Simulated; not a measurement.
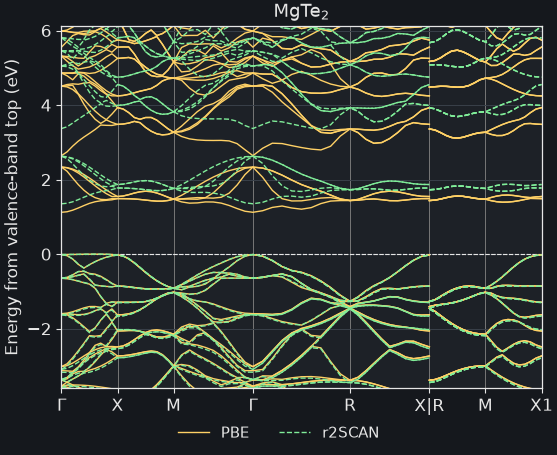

Band structures of MgTe2, space group Pa-3, 12 atoms in the cell, by two methods on the same cell. Each is counted from its own valence-band top.

**How do the methods compare?**

PBE gives a gap of 1.12 eV along the path and r2SCAN gives a gap of 1.35 eV along the path. Over the top 3 filled bands the two differ by 0.01 eV on average.

Settings. PBE: DFT PBE, scalar-relativistic, plane waves, PAW, no spin polarisation, 4×4×4 k mesh, 420 eV cutoff, Gaussian smearing of 0.02 eV. r2SCAN: DFT r2SCAN, scalar-relativistic, plane waves, PAW, no spin polarisation, 4×4×4 k mesh, 500 eV cutoff, Gaussian smearing of 0.02 eV.

Spin-orbit coupling is left out, which matters for Te.

Time and hardware: of two timed runs behind this (inputs of 12 atoms), the shorter needed 2.6 min of wall time and the longer 4.6 min, on one thread of Arm Neoverse V2. The hosts were shared with other jobs. The program was a development build.
